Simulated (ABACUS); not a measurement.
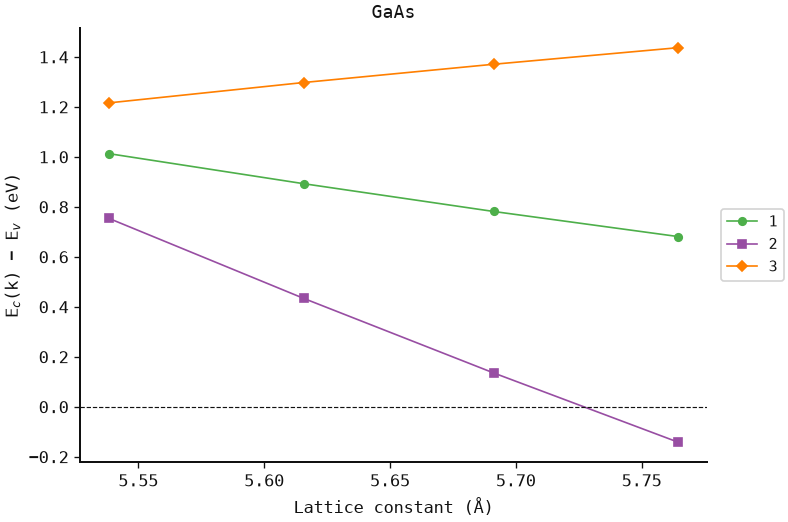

Lowest conduction level at each named k point, counted from the valence-band top at Γ. A negative value at Γ means that the s-like level, then filled, lies under the p-like triplet: the bands are inverted and there is no gap. The curves are numbered.

System: zincblende GaAs, space group F-43m, 2 atoms in the primitive cell. The cell is scaled uniformly. Method: LDA, GBRV ultrasoft 1.5 LDA, no spin polarisation, no spin-orbit coupling, 6×6×6 k mesh, 544 eV cutoff (ABACUS 3.10.1).

Which curve belongs to which k point: L, X and Γ?

Answer. 1 is L; 2 is Γ; 3 is X. Γ falls by 0.89 eV, L falls by 0.33 eV and X rises by 0.22 eV.

Where does the gap at Γ close?

Answer. The gap at Γ closes near a = 5.727 Å, by interpolation; on the side of negative values the bands are inverted.

Spin-orbit coupling is left out, which matters for As. LDA, GGA and most meta-GGA functionals understate gaps. Measured GaAs has a positive gap at its own volume; this functional understates it.

Cost: 4 timed runs behind this (inputs of 2 atoms) took 15 to 17 s of wall time each, on 4 MPI ranks of Intel Xeon Platinum 8488C (Sapphire Rapids). Launch command: `OMP_NUM_THREADS=1 mpirun -np 4 abacus > log`. The hosts were shared, so the times are rough.
